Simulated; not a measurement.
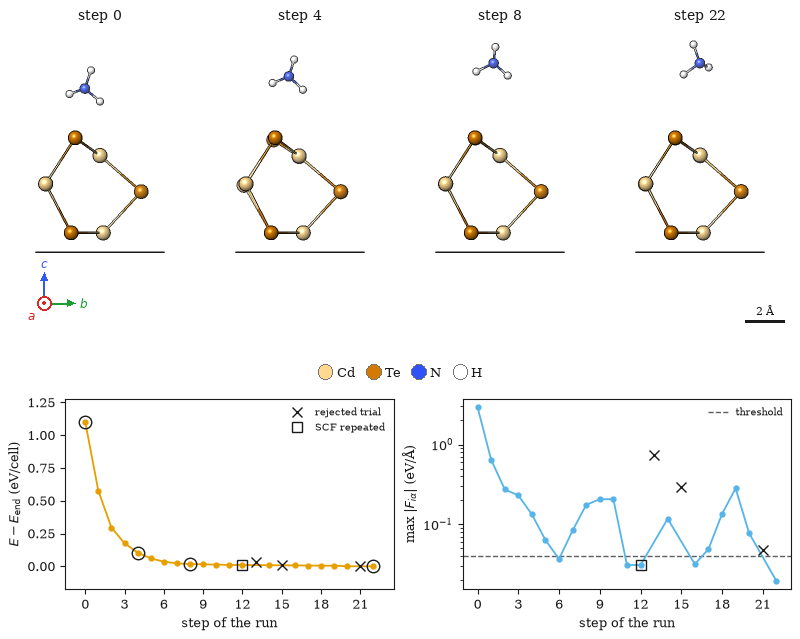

Frames of a constrained relaxation of a slab of composition Cd6Te6H3N (cut from the F-43m phase), marked on the history of the run. The picture is a ball-and-stick view of the cell of the calculation, outlined in the plane, without the vacuum (origin shifted), seen along the a axis.

Case: 1 NH3 a cell, inverted, over a bridge Cd-Cd site. The slab is the (1 1 0) face of CdTe with NH3 on it. 4 atoms are held fixed.

All numbers below come from an electronic-structure code, DFT PBE, scalar-relativistic, plane waves, PAW. Settings: plane-wave cutoff 420 eV; k-point mesh 2 × 3 × 1; occupations gaussian; smearing width 0.05 eV; no spin polarisation; dipole correction; atoms relaxed in a fixed cell; force threshold 0.04 eV/Å; at most 100 steps.

What happens along the run?

The energy falls by 1.103 eV per cell of the calculation in 18 accepted moves (22 points after the start). The largest force component left free by the constraints goes from 2.9 to 0.02 eV/Å. The line search rejected the trial steps at points 13, 15, 21 of the run, counted from 0. 1 step only repeated the SCF at the same geometry. The forces were under the threshold at step 6 (counted from 0), but the run went on from there. An H atom moves most: 1.90 Å at 22° to the normal (+c side). Largest moves by element: H 1.90 Å, N 1.53 Å, Cd 0.03 Å, Te 0.02 Å. The lattice vectors keep their values. Near-neighbour distances that change, for instance: H–Te 2.273 → 4.076 Å, N–Te 2.599 → 4.091 Å, H–Te 2.327 → 3.337 Å, H–N 1.044 → 1.022 Å. From step 0 to 4: the N atom moves most (0.66 Å), energy −0.998 eV per cell of the calculation. From step 4 to 8: an H atom moves most (0.77 Å), energy −87.6 meV per cell of the calculation. From step 8 to 22: an H atom moves most (0.67 Å), energy −17.3 meV per cell of the calculation.

| step | E − E(0), meV/atom | largest force component, eV/Å | note |
| --- | --- | --- | --- |
| 0 | 0.00 | 2.9276 |  |
| 1 | -32.84 | 0.6427 |  |
| 2 | -50.44 | 0.2738 |  |
| 3 | -57.91 | 0.2300 |  |
| 4 | -62.37 | 0.1328 |  |
| 5 | -65.14 | 0.0633 |  |
| 6 | -66.70 | 0.0367 |  |
| 7 | -67.52 | 0.0836 |  |
| 8 | -67.85 | 0.1754 |  |
| 9 | -67.97 | 0.2061 |  |
| 10 | -68.08 | 0.2061 |  |
| 11 | -68.27 | 0.0310 |  |
| 12 | -68.28 | 0.0308 | same geometry, SCF repeated |
| 13 | -67.09 | 0.7452 | rejected |
| 14 | -68.38 | 0.1174 |  |
| 15 | -68.38 | 0.2912 | rejected |
| 16 | -68.47 | 0.0316 |  |
| 17 | -68.54 | 0.0487 |  |
| 18 | -68.62 | 0.1344 |  |
| 19 | -68.62 | 0.2817 |  |
| 20 | -68.89 | 0.0772 |  |
| 21 | -68.87 | 0.0476 | rejected |
| 22 | -68.93 | 0.0196 |  |

Limits of the set-up: the periodic images lie only 6.6 Å apart, so the values are limited by the cell's size.

The PBE relaxation behind this (16 atoms in its input) took 4.8 min (wall time) on 4 threads of Intel Xeon 6975P-C (Granite Rapids), with a peak memory of 3.3 GiB. The command was `dft run input.yaml --threads 4 --pin off --max-ram 10240MiB --backend cpu --events-out ev --progress --plain --runs-dir out`. The host was shared with other jobs. The program was a development build.
